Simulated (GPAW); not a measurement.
# Cs (Fm-3m) in GPAW: single point with PBEsol

Aim: the single point of Cs with PBEsol.

All numbers are computed with GPAW 26.7.0; they aren't measurements. Logs are shortened: lines on timing, memory, paths and dates and some standing lists are left out, and cuts for length are marked. The log counts tension as positive stress, the text compression.

**1. The cell of the first run**

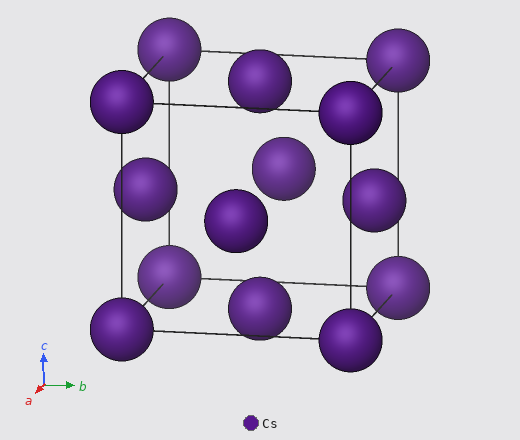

The structure, seen slightly off an axis (caesium purple).

This isn't the form of Cs at room conditions, which is bcc.

**2. Single point, PBEsol (the cell as VASP's run set it)**

The input, run.py:

```python
from ase import Atoms
from ase.dft.bandgap import bandgap
from ase.io import write
from ase.units import GPa
from gpaw import GPAW, PW, setup_paths

setup_paths.insert(0, '.')

atoms = Atoms(['Cs'],
              cell=[[5.58378995, 0.0, 0.0],
                    [2.791894975, 4.8357039461, 0.0],
                    [2.791894975, 1.6119013154, 4.5591454028]],
              scaled_positions=[[0.0, 0.0, 0.0]],
              pbc=True)

calc = GPAW(mode=PW(600),
            xc='PBEsol',
            kpts={'size': (6, 6, 6), 'gamma': True},
            occupations={'name': 'methfessel-paxton', 'order': 0, 'width': 0.05},
            nbands=11,
            convergence={'density': 1e-05, 'energy': 1e-05},
            maxiter=150,
            txt='gpaw.txt')
atoms.calc = calc
energy = atoms.get_potential_energy()
forces = atoms.get_forces()
stress = atoms.get_stress()
calc.write('gs.gpw')
write('result.traj', atoms)
print(f'Energy: {energy:.6f} eV')
print('Forces (eV/A):')
print(forces.round(4))
print('Stress (GPa):', (stress / GPa).round(3))
print('Fermi level:', round(calc.get_fermi_level(), 4), 'eV')
print(f'Gap: {bandgap(calc)[0]:.4f} eV, direct: {bandgap(calc, direct=True)[0]:.4f} eV')
```

Potentials or basis: PAW data sets generated in the run's folder for this functional, pw.

The run is started by

```sh
> gpaw-setup -f PBEsol Cs
> OMP_NUM_THREADS=1 python run.py
```

gpaw.txt:

```text
__  _  _
 | _ |_)|_||  |
 |__||  | ||/\| - 26.7.0

Input parameters:
  mode=PW(ecut=600.0),
  convergence={'density': 1e-05, 'energy': 1e-05},
  kpts=MonkhorstPack(size=(6, 6, 6), gamma=True),
  maxiter=150,
  nbands=11,
  occupations=Occupations(name='methfessel-paxton', order=0, width=0.05),
  xc=XC(name='PBEsol')

Diagonalizing LCAO Hamiltonian
Converting LCAO to pw mode

       Cs

Atoms  # Å, Bohr magnetons
|   | symbol |        x |        y |        z |    initial magnetic moments |
|---|--------|----------|----------|----------|-----------------------------|
| 0 |     Cs | 0.000000 | 0.000000 | 0.000000 | ( 0.0000,  0.0000,  0.0000) |

Unit cell  # Å
| periodic |        x |        y |        z |  lengths |    angles |
|----------|----------|----------|----------|----------|-----------|
|      yes | 5.583790 | 0.000000 | 0.000000 | 5.583790 | 60.000000 |
|      yes | 2.791895 | 4.835704 | 0.000000 | 5.583790 | 60.000000 |
|      yes | 2.791895 | 1.611901 | 4.559145 | 5.583790 | 60.000000 |

Number of symmetries: 48
Symmetry operations  # r_c * U_cc + t_c -> r_c
|    | kind |            matrix            |
|----|------|------------------------------|
|  0 |  σ   |  1, 0, 0,  1, 0,-1,  1,-1, 0 |
|  1 |  C2  |  1, 0, 0,  1,-1, 0,  1, 0,-1 |
|  2 |  E   |  1, 0, 0,  0, 1, 0,  0, 0, 1 |
|  3 |  σ   |  1, 0, 0,  0, 0, 1,  0, 1, 0 |
|  4 |  C4  |  1, 0,-1,  1, 0, 0,  1,-1, 0 |
|  5 |  S6  |  1, 0,-1,  1,-1, 0,  1, 0, 0 |
|  6 |  σ   |  1, 0,-1,  0, 1,-1,  0, 0,-1 |
|  7 |  C3  |  1, 0,-1,  0, 0,-1,  0, 1,-1 |
|  8 |  S6  |  1,-1, 0,  1, 0, 0,  1, 0,-1 |
|  9 |  C4  |  1,-1, 0,  1, 0,-1,  1, 0, 0 |
| 10 |  C3  |  1,-1, 0,  0,-1, 1,  0,-1, 0 |
| 11 |  σ   |  1,-1, 0,  0,-1, 0,  0,-1, 1 |
| 12 |  σ   |  0, 1, 0,  1, 0, 0,  0, 0, 1 |
| 13 |  C4  |  0, 1, 0,  0, 1,-1, -1, 1, 0 |
| 14 |  C3  |  0, 1, 0,  0, 0, 1,  1, 0, 0 |
| 15 |  S6  |  0, 1, 0, -1, 1, 0,  0, 1,-1 |
| 16 |  C2  |  0, 1,-1,  1, 0,-1,  0, 0,-1 |
| 17 |  σ   |  0, 1,-1,  0, 1, 0, -1, 1, 0 |
| 18 |  S4  |  0, 1,-1,  0, 0,-1,  1, 0,-1 |
| 19 |  C4  |  0, 1,-1, -1, 1, 0,  0, 1, 0 |
| 20 |  C3  |  0, 0, 1,  1, 0, 0,  0, 1, 0 |
| 21 |  σ   |  0, 0, 1,  0, 1, 0,  1, 0, 0 |
| 22 |  S6  |  0, 0, 1,  0,-1, 1, -1, 0, 1 |
| 23 |  C4  |  0, 0, 1, -1, 0, 1,  0,-1, 1 |
| 24 |  S4  |  0, 0,-1,  1, 0,-1,  0, 1,-1 |
| 25 |  C3  |  0, 0,-1,  0, 1,-1,  1, 0,-1 |
| 26 |  C2  |  0, 0,-1,  0,-1, 0, -1, 0, 0 |
| 27 |  S6  |  0, 0,-1, -1, 0, 0,  0,-1, 0 |
| 28 |  S4  |  0,-1, 1,  1,-1, 0,  0,-1, 0 |
| 29 |  C4  |  0,-1, 1,  0, 0, 1, -1, 0, 1 |
| 30 |  C2  |  0,-1, 1,  0,-1, 0,  1,-1, 0 |
| 31 |  σ   |  0,-1, 1, -1, 0, 1,  0, 0, 1 |
| 32 |  C3  |  0,-1, 0,  1,-1, 0,  0,-1, 1 |
| 33 |  S6  |  0,-1, 0,  0, 0,-1, -1, 0, 0 |
| 34 |  S4  |  0,-1, 0,  0,-1, 1,  1,-1, 0 |
| 35 |  C2  |  0,-1, 0, -1, 0, 0,  0, 0,-1 |
| 36 |  C2  | -1, 1, 0,  0, 1, 0,  0, 1,-1 |
| 37 |  S6  | -1, 1, 0,  0, 1,-1,  0, 1, 0 |
| 38 |  S4  | -1, 1, 0, -1, 0, 1, -1, 0, 0 |
| 39 |  C3  | -1, 1, 0, -1, 0, 0, -1, 0, 1 |
| 40 |  S6  | -1, 0, 1,  0, 0, 1,  0,-1, 1 |
| 41 |  C2  | -1, 0, 1,  0,-1, 1,  0, 0, 1 |
| 42 |  C3  | -1, 0, 1, -1, 1, 0, -1, 0, 0 |
| 43 |  S4  | -1, 0, 1, -1, 0, 0, -1, 1, 0 |
| 44 |  C2  | -1, 0, 0,  0, 0,-1,  0,-1, 0 |
| 45 |  i   | -1, 0, 0,  0,-1, 0,  0, 0,-1 |
| 46 |  σ   | -1, 0, 0, -1, 1, 0, -1, 0, 1 |
| 47 |  C2  | -1, 0, 0, -1, 0, 1, -1, 1, 0 |

BZ-sampling:
  Number of BZ points: 216
  Number of IBZ points: 16

  Monkhorst-Pack size: [6, 6, 6]
  Monkhorst-Pack shift: [0.08333333333333333, 0.08333333333333333, 0.08333333333333333]

K-points  # in reciprocal-cell coordinates
|     |                                coordinates |     weight |
|-----|--------------------------------------------|------------|
|   0 | (  0.00000000,   0.00000000,   0.00000000) | 0.00462963 |
|   1 | (  0.16666667,   0.16666667,   0.00000000) | 0.02777778 |
|   2 | (  0.16666667,   0.16666667,   0.16666667) | 0.03703704 |
|   3 | (  0.33333333,   0.16666667,   0.16666667) | 0.05555556 |
|   4 | (  0.33333333,   0.33333333,  -0.33333333) | 0.05555556 |
|   5 | (  0.33333333,   0.33333333,   0.00000000) | 0.02777778 |
|   6 | (  0.33333333,   0.33333333,   0.16666667) | 0.11111111 |
|   7 | (  0.33333333,   0.33333333,   0.33333333) | 0.03703704 |
|   8 | (  0.50000000,   0.33333333,  -0.33333333) | 0.11111111 |
|   9 | (  0.50000000,   0.33333333,  -0.16666667) | 0.05555556 |
| ... |                                            |            |
|  15 | (  0.50000000,   0.50000000,   0.50000000) | 0.01851852 |

Plane wave coefficients: 4128
Cutoff: 600.0 eV

Spin-components: 1 (collinear spins)
Bands:           11
Projectors:      5
Spin-degeneracy: 2
Datatype:        complex128

Parallelization:
  kpt:    1
  domain: 1
  band:   1

Density:
  Valence electrons: 9.0
  Components: 1
  Grid points: [32 32 32]
  Charge: 0.0  # |e|

Potential:
  Grid points: [32 32 32]

species:
  Cs:
    name:    Caesium
    Z:       55.0
    valence: 9
    core:    46
    charge:  0.0  # [|e|]
    compensation charges:
      type: gauss
      rc: 0.33  # [Å]
      lmax: 2
    cutoffs:
      filter: 2.06  # [Å]
      core: 2.51  # [Å]
    projectors
    | kind |    occ | energy [eV] | rcut [Å] |
    |------|--------|-------------|----------|
    |   5s |  2.000 |     -26.762 |    1.164 |
    |   6s |  1.000 |      -2.083 |    1.164 |
    |   5p |  6.000 |     -13.550 |    1.058 |
    |    p |        |      13.661 |    1.058 |
    |    d |        |       0.000 |    1.058 |

    Using partial waves for Cs as LCAO basis

Reference energy: -211715.069452  # eV

eigensolver:
  PPCG
  Converge bands: occupied
  niter=2

density mixing:
  MSR1-Mixer
  Pratt-step length: 0.05
  Maximum mixing coefficient: 0.75
  Old densities: 10
  SVD Regularization: 0.005
  Good broyden scale: 1.0
  Trust region scale: 1.0
  Backstep threshold: 4.0
  History deletion threshold: 6.0
  Fourier metric: weight=20.0, sigma=0.015

occupation numbers:
  Methfessel-Paxton:
    width: 0.0500  # eV
    order: 0

poisson solver:
  ecut: 4800.0  # eV

xc functional:
  name: PBEsol with 2 nearest neighbor stencil

convergence criteria:
- Maximum integral of absolute [dens]ity change: 1e-05 electrons / valence electron
- Maximum [total energy] change in last 3 cyles: 1e-05 eV / valence electron
- Maximum integral of absolute [eigenst]ate change: 4e-08 eV^2 / valence electron
maximum number of iterations: 150

SCF iterations
|iter     | |      energy | eigst |  dens |
|---------|-|-------------|-------|-------|
|iter:   1| |   -1.264226 | -0.60 |       |
|iter:   2| |   -1.220144 | -2.24 | -1.03 |
|iter:   3| |   -0.906375 | -1.70 | -1.07 |
|iter:   4| |   -0.894040 | -2.92 | -1.67 |
|iter:   5| |   -0.893406 | -3.94 | -2.02 |
|iter:   6| |   -0.893418 | -5.26 | -2.99 |
|iter:   7| |   -0.893421c| -6.33 | -3.36 |
|iter:   8| |   -0.893421c| -7.48c| -4.75 |
|iter:   9| |   -0.893421c| -8.06c| -5.26c|

Converged in 9 steps
Energy contributions relative to reference atoms: (reference = -211715.069452)

Energy contributions:
  Kinetic:           0.189320
  Coulomb:          -0.113635
  Zero:             -0.012259
  External:          0.000000
  Xc:               -0.955454
  Entropy:          -0.002788
  Spinorbit:         0.000000
  ----------------------------
  Free energy:      -0.894814
  Extrapolated:     -0.893421

dipole moment: (-62.942352, -36.339784, -25.696108)  # |e|*Ang

Fermi level: 1.585
Eigenvalues  # (at kpt = [0.000, 0.000, 0.000])
| band index |      eig [eV] | occ [0-2] |
|------------|---------------|-----------|
|          0 |       -22.245 |     2.000 |
|          1 |        -8.999 |     2.000 |
|          2 |        -8.999 |     2.000 |
|          3 |        -8.999 |     2.000 |
|          4 |         0.016 |     2.000 |
|          5 |         4.048 |     0.000 |
|          6 |         4.048 |     0.000 |
|          7 |         4.048 |     0.000 |
|          8 |         5.077 |     0.000 |
|          9 |         5.077 |     0.000 |
|         10 |         6.361 |     0.000 |

No gap
No difference between direct/indirect transitions

Forces  # eV/Ang
|       x |       y |       z |
|---------|---------|---------|
| 0.00000 | 0.00000 | 0.00000 |  # Cs   0

Stress tensor  # eV/Ang^3
|        x |         y |         z |
|----------|-----------|-----------|
| 0.001121 |  0.000000 |  0.000000 |
| 0.000000 |  0.001121 | -0.000000 |
| 0.000000 | -0.000000 |  0.001121 |

# Writing to gs.gpw (mode='')
```

It took 9.8 s on 1 thread of Arm Neoverse V2, shared host; peak memory 0.18 GiB.

What came out:

* Free energy: -0.8948 eV
* Pressure: -0.2 GPa
* Band gap on the k mesh: none (metal or under the smearing width)

Levels at points of the mesh, in eV from the Fermi level:
```csv
k point,band 1,band 2,band 3,band 4,band 5,band 6,band 7
"(0.00, 0.00, 0.00)",-23.83,-10.58,-10.58,-10.58,-1.57,2.46,2.46
"(0.50, 0.50, 0.00)",-23.82,-10.68,-10.62,-10.62,0.36,1.13,1.37
"(0.50, 0.50, 0.50)",-23.82,-10.69,-10.60,-10.60,0.03,0.75,2.33
```
